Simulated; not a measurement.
## Zr: geometry relaxation (part 1 of 2)

The run: geometry relaxation of Zr (P6₃/mmc, 2 atoms in the cell). Method and program: DFT PBEsol, scalar-relativistic, plane waves, PAW, no spin polarisation.

The structure derives from an entry of the Crystallography Open Database. Figures and captions count atoms from 1; the log counts them from 0 in places.

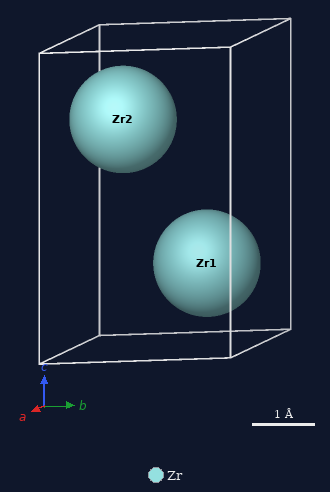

Fig. 1: The starting structure (spheres-only view of the cell of the calculation, seen slightly off an axis; atoms are numbered from 1 in the order of the input).

### Results in brief

| quantity | value |
| --- | --- |
| outcome | converged |
| space group (tolerance 0.01 Å) | P6₃/mmc (194) |
| electrons treated | 24 |
| free energy | −8257.3499 eV |
| Fermi energy | 14.376 eV |
| gap on the k-point mesh | none (metallic) |
| pressure | 0.00 GPa |
| final volume | 44.99 Å³ |
| largest force (length of the vector) at the end | under 0.001 eV/Å |
| final cell | a = 3.180 Å, b = 3.180 Å, c = 5.137 Å, α = 90.00°, β = 90.00°, γ = 120.00° |
| hardware | 1 thread of Arm Neoverse V1, 24 GiB of memory available, shared host |
| wall time | 28 s |
| peak memory | 0.38 GiB |

### Remarks

Results are sensitive to the k-point mesh.

### Input
```yaml
crystal:
  lattice:
    - [3.1834312004, 0.0, 0.0]
    - [-1.5917156002, 2.7569322907, 0.0]
    - [0.0, 0.0, 5.1176264924]
  atoms:
    - { symbol: Zr, position: [0.3333333333, 0.6666666667, 0.25] }
    - { symbol: Zr, position: [0.6666666667, 0.3333333333, 0.75] }
basis:
  ecutwfc: 420
kpoints:
  mp_grid: { grid: [15, 15, 8] }
hamiltonian:
  xc: pbesol
scf:
  occupations: { method: fermi_dirac, width: 0.15 }
output:
  forces: true
  stress: true
  eigenvalues: true
relax:
  adjacent_minimum: "off"
  f_tol: 0.001
  max_steps: 60
  cell: { stress_tol: 0.01 }
```

Run as:
```bash
dft run input.yaml --threads 1 --pin off --max-ram 2560MiB --backend cpu --events-out ev --progress --plain --runs-dir out
```

### The program's output
```
band count auto-derived: 17 (N_el = 24.0; filled up to band 12; 16 by the electrons, moments and atoms)
Engine: dft, aarch64-unknown-linux-gnu
Pseudopotentials: kind: paw
Pseudopotential: Zr, paw, valence charge 12, recommended cutoff 420 eV (normal), Zr.paw
Functional definition: PBEsol
  exchange = pbesol_x
  correlation = pbesol_c
Crystal: 2 atoms, lattice volume = 44.915 Å³
Basis set: ecut = 420 eV, 881 PW (Γ), exchange–correlation on 48×48×72 points (8 copies of the dense FFT grid, shifted against one another)
Bands: 17, of which v1, the nominal top of the filled ones, is band 12 counted from 1 (11 counted from 0)
Symmetry: 24 space group operations
Space group: P63/mmc (ITA 194), of the structure as read, at distance tolerance 3.6e-5 Å
k-points: 135 of 1800
Non-local potential: Zr, projectors of the file, l = 0: 3, l = 1: 2, l = 2: 2, l = 3: 2
PAW form: soft (Blöchl's): semilocal exchange-correlation on the pseudo side does not see the compensation charge
PAW frozen core: Zr, regenerated for the run's functional, and the local potential with it (the file was generated under x = pbe(κ = 0.804, μ = 0.2195149727645171), c = pbe(β = 0.06672455060314922))
PAW one-centre angular grid: Zr, 590 points (default); XC on 64 Gauss nodes
Initial density: superposition of atomic densities (neutral atoms: chi_scale 0, normalization atom), corrected by the library's trained network
Initial wavefunctions: pseudopotential atomic-orbital guess
Functional: x = pbesol(κ = 0.804, μ = 0.12345679012345678), c = pbesol(β = 0.046)
SCF iter   1: F=—  HF=-8257.350422 eV  |F-HF|=—  |Δ(HF+E_count)|=         —  Δρ=3.03e-3  dr2=1.50e-3  ethr=1.77e-3  ⟨swp⟩=4.9  Hψ=9534  notcnv=0
preconditioner: auto → Kerker (q_TF=auto, 2.458 Å⁻¹)  [metal: Δε(μ)=0.044 eV  Ē_g=3.770 eV  σ=0.150 eV  W_gap=0.07  n_scr=10 (ndim 8)  ℏωp=15.7 eV  f_vac=0.000  D(μ)=2.11/eV (n_scr^D=22)]
SCF iter   2: F=—  HF=-8257.349549 eV  |F-HF|=—  |Δ(HF+E_count)|=   8.74e-4  Δρ=1.79e-3  dr2=5.13e-4  ethr=6.24e-6  ⟨swp⟩=2.6  Hψ=4944  notcnv=0
SCF iter   3: F=—  HF=-8257.349691 eV  |F-HF|=—  |Δ(HF+E_count)|=   1.42e-4  Δρ=1.94e-4  dr2=1.40e-5  ethr=2.14e-6  ⟨swp⟩=2.1  Hψ=2778  notcnv=0
SCF iter   4: F=—  HF=-8257.349683 eV  |F-HF|=—  |Δ(HF+E_count)|=   8.70e-6  Δρ=9.57e-5  dr2=2.50e-6  ethr=5.84e-8  ⟨swp⟩=2.5  Hψ=3946  notcnv=0
iter 5 did not close the SCF: its close was put off for the readings that it lacked (scf_convergence_deferred on its scf_iter line)
SCF iter   5: F=-8257.349682 eV  HF=-8257.349682 eV  |F-HF|=3.81e-8  |Δ(HF+E_count)|=   6.36e-7  Δρ=1.68e-5  dr2=7.28e-8  ethr=1.04e-8  ⟨swp⟩=2.0  Hψ=3768  notcnv=0
SCF iter   6: F=-8257.349682 eV  HF=-8257.349682 eV  |F-HF|=3.47e-9  |Δ(HF+E_count)|=   2.35e-8  Δρ=4.84e-6  dr2=5.67e-9  ethr=3.03e-10  ⟨swp⟩=2.0  Hψ=8307  notcnv=0
SCF 1 converged in 6 iterations: F = -8257.349682 eV  dr2 = 5.67e-9
  greatest PAW one-centre occupation: 0.997 electrons in one spin orbital (limit 2), on the Zr atom at site 1 (counted from 0), in its partial waves of l = 0
relax step   1: F+E_penalty+E_count = -8257.34968196 eV  Δ(F+E_penalty+E_count) = +0.000e0 eV  max|allowed force component| = 1.388e-16 eV/Å  Δτ_max = 0.0000 Å  P = +0.202 GPa  Ω = 44.915 Å³  (6 SCF iters, dr2 threshold 1.00e-7 eV, accepted)
Crystal: 2 atoms, lattice volume = 45.116 Å³
Initial density: handed on by an earlier stage of this run
Initial wavefunctions: those handed on with the density
iter 1 solved again at ethr=5.09e-8 eV; its pass at ethr=3.10e-3 eV (dr2=1.22e-5 eV) is discarded
SCF iter   1: F=—  HF=-8257.349820 eV  |F-HF|=—  |Δ(HF+E_count)|=         —  Δρ=2.27e-4  dr2=2.05e-5  ethr=5.09e-8  ⟨swp⟩=3.2  Hψ=14566  notcnv=0
preconditioner: auto → Kerker (q_TF=auto, 2.456 Å⁻¹)  [metal: Δε(μ)=0.050 eV  Ē_g=3.750 eV  σ=0.150 eV  W_gap=0.08  n_scr=10 (ndim 8)  ℏωp=15.6 eV  f_vac=0.000  D(μ)=2.13/eV (n_scr^D=22)]
SCF iter   2: F=—  HF=-8257.349813 eV  |F-HF|=—  |Δ(HF+E_count)|=   7.39e-6  Δρ=1.34e-4  dr2=7.82e-6  ethr=5.09e-8  ⟨swp⟩=1.0  Hψ=2313  notcnv=0
iter 3 did not close the SCF: its close was put off for the readings that it lacked (scf_convergence_deferred on its scf_iter line)
SCF iter   3: F=-8257.349811 eV  HF=-8257.349811 eV  |F-HF|=1.44e-8  |Δ(HF+E_count)|=   2.13e-6  Δρ=1.41e-5  dr2=7.28e-8  ethr=3.26e-8  ⟨swp⟩=2.2  Hψ=2929  notcnv=0
iter 4 did not close the SCF: its close was put off for the readings that it lacked (scf_convergence_deferred on its scf_iter line)
SCF iter   4: F=-8257.349811 eV  HF=-8257.349811 eV  |F-HF|=4.95e-10  |Δ(HF+E_count)|=   1.75e-8  Δρ=2.90e-6  dr2=1.51e-9  ethr=3.04e-10  ⟨swp⟩=2.6  Hψ=3887  notcnv=0
iter 5 did not close the SCF: its close was put off for the readings that it lacked (scf_convergence_deferred on its scf_iter line)
SCF iter   5: F=-8257.349811 eV  HF=-8257.349811 eV  |F-HF|=7.28e-12  |Δ(HF+E_count)|=  5.22e-10  Δρ=3.08e-7  dr2=3.01e-11  ethr=6.29e-12  ⟨swp⟩=1.2  Hψ=2419  notcnv=0
SCF iter   6: F=-8257.349811 eV  HF=-8257.349811 eV  |F-HF|=3.64e-12  |Δ(HF+E_count)|=  1.09e-11  Δρ=7.24e-8  dr2=1.72e-12  ethr=1.00e-12  ⟨swp⟩=1.0  Hψ=5142  notcnv=0
the search or the solves at the SCF's close seem to have found levels that the self-consistency loop had missed (the run counts 1). By its estimate they hold under 1e-12 electrons; where the run keeps them, the occupations were computed again with them
SCF 2 converged in 6 iterations: F = -8257.349811 eV  dr2 = 1.72e-12
relax step   2: F+E_penalty+E_count = -8257.34981079 eV  Δ(F+E_penalty+E_count) = -1.288e-4 eV  max|allowed force component| = 9.830e-17 eV/Å  Δτ_max = 0.0000 Å  P = -0.266 GPa  Ω = 45.116 Å³  energy of the carried Pulay correction = -1.990e-5 eV  (6 SCF iters, dr2 threshold 2.00e-7 eV, accepted)
Crystal: 2 atoms, lattice volume = 45.007 Å³
iter 1 solved again at ethr=2.51e-9 eV; its pass at ethr=3.10e-3 eV (dr2=6.03e-7 eV) is discarded
SCF iter   1: F=—  HF=-8257.349925 eV  |F-HF|=—  |Δ(HF+E_count)|=         —  Δρ=4.38e-5  dr2=6.01e-7  ethr=2.51e-9  ⟨swp⟩=3.3  Hψ=15433  notcnv=0
preconditioner: auto → Kerker (q_TF=auto, 2.457 Å⁻¹)  [metal: Δε(μ)=0.050 eV  Ē_g=3.758 eV  σ=0.150 eV  W_gap=0.08  n_scr=10 (ndim 8)  ℏωp=15.7 eV  f_vac=0.000  D(μ)=2.13/eV (n_scr^D=22)]
iter 2 did not close the SCF: its close was put off for the readings that it lacked (scf_convergence_deferred on its scf_iter line)
SCF iter   2: F=-8257.349921 eV  HF=-8257.349921 eV  |F-HF|=2.19e-8  |Δ(HF+E_count)|=   4.40e-6  Δρ=2.33e-5  dr2=1.80e-7  ethr=2.51e-9  ⟨swp⟩=2.0  Hψ=3472  notcnv=0
iter 3 did not close the SCF: its close was put off for the readings that it lacked (scf_convergence_deferred on its scf_iter line)
SCF iter   3: F=-8257.349921 eV  HF=-8257.349921 eV  |F-HF|=1.42e-9  |Δ(HF+E_count)|=   2.24e-8  Δρ=3.04e-6  dr2=4.12e-9  ethr=7.49e-10  ⟨swp⟩=2.5  Hψ=3986  notcnv=0
iter 4 did not close the SCF: its close was put off for the readings that it lacked (scf_convergence_deferred on its scf_iter line)
SCF iter   4: F=-8257.349921 eV  HF=-8257.349921 eV  |F-HF|=3.27e-11  |Δ(HF+E_count)|=  9.11e-10  Δρ=3.97e-7  dr2=9.46e-11  ethr=1.72e-11  ⟨swp⟩=2.3  Hψ=3485  notcnv=0
iter 5 did not close the SCF: its close was put off for the readings that it lacked (scf_convergence_deferred on its scf_iter line)
SCF iter   5: F=-8257.349921 eV  HF=-8257.349921 eV  |F-HF|=0.00e0  |Δ(HF+E_count)|=  2.18e-11  Δρ=6.02e-8  dr2=1.07e-12  ethr=1.00e-12  ⟨swp⟩=1.2  Hψ=2470  notcnv=0
SCF iter   6: F=-8257.349921 eV  HF=-8257.349921 eV  |F-HF|=0.00e0  |Δ(HF+E_count)|=    0.00e0  Δρ=1.51e-8  dr2=9.43e-14  ethr=1.00e-12  ⟨swp⟩=1.0  Hψ=5130  notcnv=0
SCF 3 converged in 6 iterations: F = -8257.349921 eV  dr2 = 9.43e-14
relax step   3: F+E_penalty+E_count = -8257.34992086 eV  Δ(F+E_penalty+E_count) = -1.101e-4 eV  max|allowed force component| = 1.156e-17 eV/Å  Δτ_max = 0.0000 Å  P = -0.028 GPa  Ω = 45.007 Å³  energy of the carried Pulay correction = -9.441e-6 eV  (6 SCF iters, dr2 threshold 1.82e-7 eV, accepted)
Crystal: 2 atoms, lattice volume = 44.993 Å³
iter 1 solved again at ethr=2.40e-10 eV; its pass at ethr=3.10e-3 eV (dr2=5.77e-8 eV) is discarded
SCF iter   1: F=—  HF=-8257.349929 eV  |F-HF|=—  |Δ(HF+E_count)|=         —  Δρ=1.77e-5  dr2=1.07e-7  ethr=2.40e-10  ⟨swp⟩=3.0  Hψ=14370  notcnv=0
preconditioner: auto → Kerker (q_TF=auto, 2.457 Å⁻¹)  [metal: Δε(μ)=0.050 eV  Ē_g=3.759 eV  σ=0.150 eV  W_gap=0.08  n_scr=10 (ndim 8)  ℏωp=15.7 eV  f_vac=0.000  D(μ)=2.13/eV (n_scr^D=22)]
SCF iter   2: F=—  HF=-8257.349925 eV  |F-HF|=—  |Δ(HF+E_count)|=   4.40e-6  Δρ=1.03e-5  dr2=4.05e-8  ethr=2.40e-10  ⟨swp⟩=1.0  Hψ=2295  notcnv=0
iter 3 did not close the SCF: its close was put off for the readings that it lacked (scf_convergence_deferred on its scf_iter line)
SCF iter   3: F=-8257.349925 eV  HF=-8257.349925 eV  |F-HF|=8.19e-11  |Δ(HF+E_count)|=   1.06e-8  Δρ=1.08e-6  dr2=4.47e-10  ethr=1.69e-10  ⟨swp⟩=2.1  Hψ=2740  notcnv=0
iter 4 did not close the SCF: its close was put off for the readings that it lacked (scf_convergence_deferred on its scf_iter line)
SCF iter   4: F=-8257.349925 eV  HF=-8257.349925 eV  |F-HF|=3.64e-12  |Δ(HF+E_count)|=  7.46e-11  Δρ=2.19e-7  dr2=7.02e-12  ethr=1.86e-12  ⟨swp⟩=2.2  Hψ=3924  notcnv=0
iter 5 did not close the SCF: its close was put off for the readings that it lacked (scf_convergence_deferred on its scf_iter line)
SCF iter   5: F=-8257.349925 eV  HF=-8257.349925 eV  |F-HF|=3.64e-12  |Δ(HF+E_count)|=  5.46e-12  Δρ=2.65e-8  dr2=2.02e-13  ethr=1.00e-12  ⟨swp⟩=1.0  Hψ=2295  notcnv=0
iter 6 did not close the SCF: its close was put off for the readings that it lacked (scf_convergence_deferred on its scf_iter line)
SCF iter   6: F=-8257.349925 eV  HF=-8257.349925 eV  |F-HF|=1.82e-12  |Δ(HF+E_count)|=  3.64e-12  Δρ=4.95e-9  dr2=5.95e-15  ethr=1.00e-12  ⟨swp⟩=1.0  Hψ=2295  notcnv=0
SCF iter   7: F=-8257.349925 eV  HF=-8257.349925 eV  |F-HF|=3.64e-12  |Δ(HF+E_count)|=  1.82e-12  Δρ=9.18e-10  dr2=2.37e-16  ethr=1.00e-12  ⟨swp⟩=1.0  Hψ=5133  notcnv=0
SCF 4 converged in 7 iterations: F = -8257.349925 eV  dr2 = 2.37e-16
```
